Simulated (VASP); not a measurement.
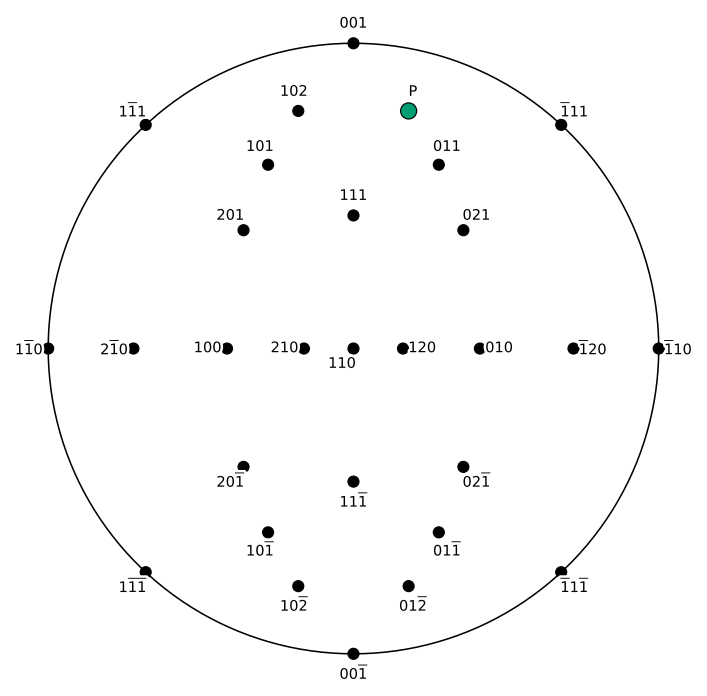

For CaCl₂, coordinates from a relaxation with VASP Kohn-Sham DFT of a periodic cell, PBEsol with D3, VASP PAW PBE potentials, recommended in VASP 6.6.1: stereographic projection of plane normals (upper hemisphere) centred on (1 1 0). Geometry calculated from the standardised cell; symmetry tolerance 0.002 Å.

a = 6.283 Å, b = 6.283 Å, c = 4.127 Å, α = 90.00°, β = 90.00°, γ = 90.00°.

Index the pole marked P.

P is (0 1 2), 77.3° from the centre.

What is the angle between the normals of (2 1 0) and (0 0 −1), and what are their d_hkl = 1/|g|?

90.0°; d = 2.810 Å and 4.127 Å.

The PBEsol+D3 cell relaxation behind this (6 atoms in its input) needed 12 min of wall time on one MPI rank of Intel Xeon Platinum 8559C (Emerald Rapids). The host was shared with other jobs, which can slow a run.
